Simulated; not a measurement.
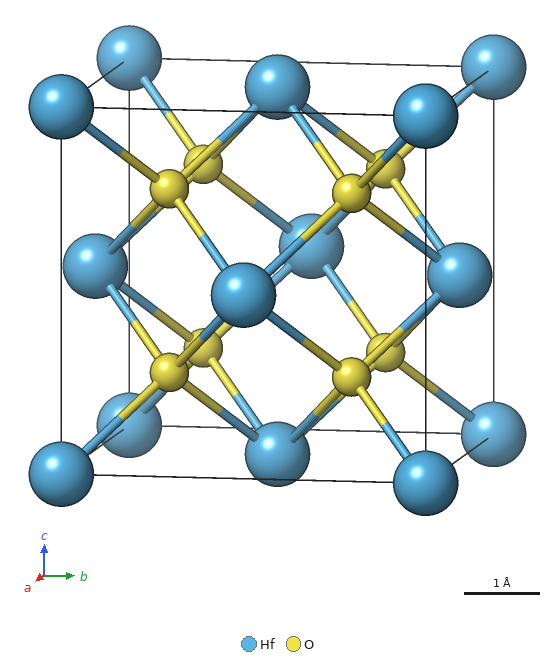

Lattice vibrations of solid HfO2 relaxed at 12 GPa, space group Fm-3m (No. 225), at the zone centre. The picture is a ball-and-stick view of the conventional cell (4 times the calculation's cell), seen slightly off an axis. Lengths and directions refer to the drawn axes.

Theory: DFT PBEsol, scalar-relativistic, plane waves, PAW. Set-up: plane-wave cutoff 420 eV; k-point mesh 8 × 8 × 8; occupations fixed; target pressure 12 GPa; no spin polarisation.

Frequencies are those without the non-analytic (LO–TO) term.

Question: Give the spectrum at this point.

Answer: The calculation's cell holds 3 atoms, so there are 6 optical modes, in 2 levels. The optical modes span T₁u + T₂g. No level is unstable.

```csv
level,symmetry,frequency (cm⁻¹),activity
1,T₁u,278,infrared-active
2,T₂g,617,Raman-active
```

The modes drawn as arrows (one member of each degenerate set):

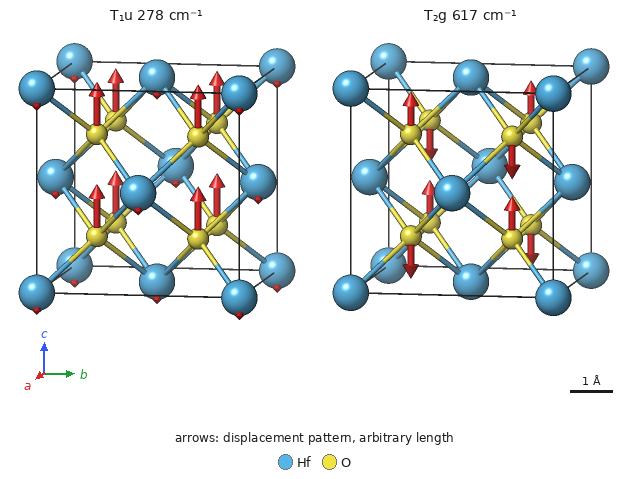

The PBEsol phonon run behind this took 42 s of wall time on one thread of Intel Xeon Platinum 8259CL (Skylake/Cascade Lake), with a peak memory of 0.64 GiB. The host was shared, so the time is rough. The program was a development build.
